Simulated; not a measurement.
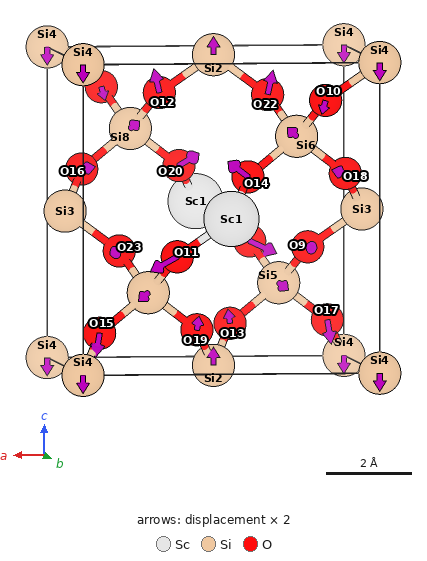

A relaxation of a defect cell of composition ScSi7O16. The starting structure is drawn; purple arrows show the displacements, magnified 2 times.

Style: ball-and-stick. Shown: the cell of the calculation, from a free direction.

Computed with DFT PBEsol, scalar-relativistic, plane waves, PAW. (plane-wave cutoff 420 eV; k-point mesh 2 × 2 × 2; occupations gaussian; smearing width 0.02 eV; mesh shifted by (0.5, 0.5, 0.5); collinear spin; atoms relaxed in a fixed cell; force threshold 0.03 eV/Å; at most 40 steps)

### Atoms of which element are displaced furthest, and by how much?

Oxygen: up to 0.44 Å, against 0.22 Å for silicon.

### What happened in the run?

The largest moves, 0.44 Å, are those of O atoms. Largest moves by element: O 0.44 Å, Si 0.22 Å. Sc stays in place. The lattice vectors keep their values. Among the contacts that change: O–Sc 1.619 → 1.940 Å, O–Si 1.619 → 1.604 Å, O–Si 1.619 → 1.625 Å. Among the angles between lasting bonds that change: Sc–O–Si 145.5° → 127.1°, Si–O–Si 145.5° → 154.0°, Si–O–Si 145.5° → 138.6°. After 6 geometry steps the energy has fallen by 6.749 eV per cell of the calculation. Largest force component: 10 eV/Å at the start, 0.0097 eV/Å at the end.

Limits of the set-up: the periodic images lie only 7.0 Å apart, so the values are limited by the cell's size.

Timing: the PBEsol relaxation behind this (24 atoms in its input) took 14 s of wall time on 8 threads of Arm Neoverse V2, with a peak memory of 0.71 GiB. Command: `dft run input.yaml --threads 8 --pin off --max-ram 16384MiB --backend cpu --events-out ev --progress --plain --runs-dir out`. The host was shared, and the program was a development build.
